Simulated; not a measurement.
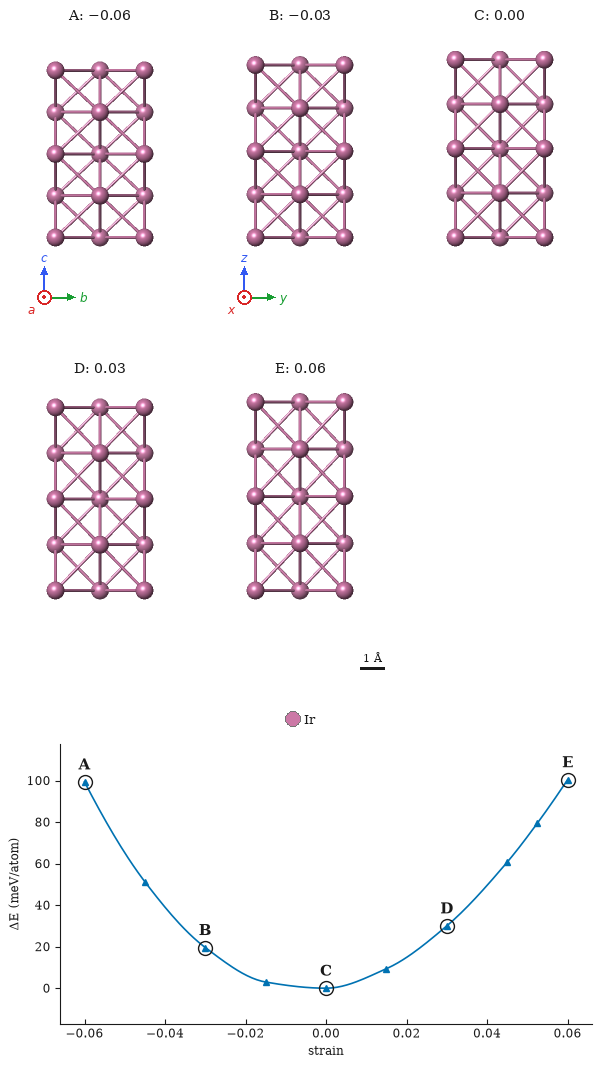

Crystalline Ir (Fm-3m): the cell is strained along z alone, with the atoms kept at their fractional coordinates. x, y and z are the Cartesian axes of the input. The lettered frames are marked on the plot. A ball-and-stick model of the conventional cell (4 times the calculation's cell), repeated 2 × 1 × 2 with one cell outlined, seen along the a axis. Lengths and directions refer to the drawn axes.

Level of theory: DFT PBEsol, scalar-relativistic, plane waves, PAW. Set-up: plane-wave cutoff 420 eV; k-point mesh 22 × 22 × 22; occupations gaussian; smearing width 0.15 eV; no spin polarisation. Energies (free energies at the smearing named) are counted from the cell as listed in its source, which wasn't relaxed.

> Read off the main features of the energy profile.

Of the computed points the lowest is at the strain 0.00, 0.0 meV/atom. The unrelaxed reference is under a pressure of −2.6 GPa, which tilts the curve. The distortion takes the space group from Fm-3m to I4/mmm. At the strain −0.06 the cell of the drawing goes c 3.839 → 3.609 Å.

The computed points:

```
 strain  ΔE (meV/atom)
−0.0600           99.4
−0.0450           51.2
−0.0300           19.6
−0.0150            3.0
 0.0000            0.0
 0.0150            9.4
 0.0300           30.0
 0.0450           60.7
 0.0525           79.5
 0.0600          100.4
```

Time and hardware: 10 of the runs behind this (PBEsol single point) took 3.3 to 5.8 s of wall time each (median 4 s), on one thread of Arm Neoverse V2 or Intel Xeon 6975P-C (Granite Rapids). Launch command: `dft run input.yaml --threads 1 --pin off --max-ram 2560MiB --backend cpu --events-out ev --progress --plain --runs-dir out`. The hosts were shared with other jobs. The program was a development build.
